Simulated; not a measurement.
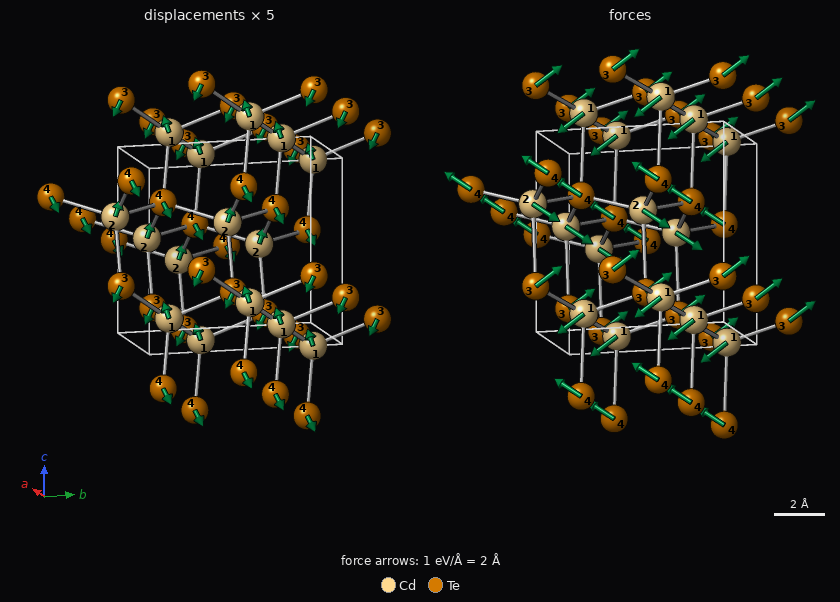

Left: a symmetric starting cell of CdTe, with green arrows for the displacements applied to it (without the part that the change of the cell carries along). Right: the displaced structure with the computed forces. Besides, the cell is strained by +7.8 % along c, +4.2 % along a, −3.0 % along b (volume +9.1 %). Style: ball-and-stick. Shown: the conventional cell (2 times the calculation's cell), repeated 2 × 1 × 1 with one cell outlined, from a free direction. Lengths and directions refer to the drawn axes.

The calculation used DFT PBEsol, scalar-relativistic, plane waves, PAW. Settings: plane-wave cutoff 420 eV; k-point mesh 8 × 8 × 4; occupations gaussian; smearing width 0.02 eV; no spin polarisation.

How do the forces relate to the distortion?

Atoms are displaced by 0.16 Å relative to the cell: Cd2 0.15 Å along [0 1 3], Te4 0.16 Å along [0 1 −2]. No relaxation follows. The starting cell wasn't computed here and needn't be at equilibrium, so pressure and forces aren't due to the change alone. Near-neighbour distances before and after: Cd–Te 2.877 → 2.890 to 3.385 Å, Cd–Te 2.857 → 2.693 Å. The space group stays Cmc2_1 (No. 36). The pressure is −2.5 GPa (not all of it need come from the change, since the unchanged cell can be under pressure at this level too). The principal stresses (compression positive) are 0.8 GPa along b, −4.0 GPa along c, −4.2 GPa along a. The largest forces, 0.71 eV/Å, act on Cd1, Cd2, Te3 and Te4; on Te3 it points along [0 3 2]. The forces point partly back along the displacements (cosine −0.58).

Run time: the PBEsol single point behind this (4 atoms in its input) needed 86 s on one thread (processor not recorded). The program was a development build.
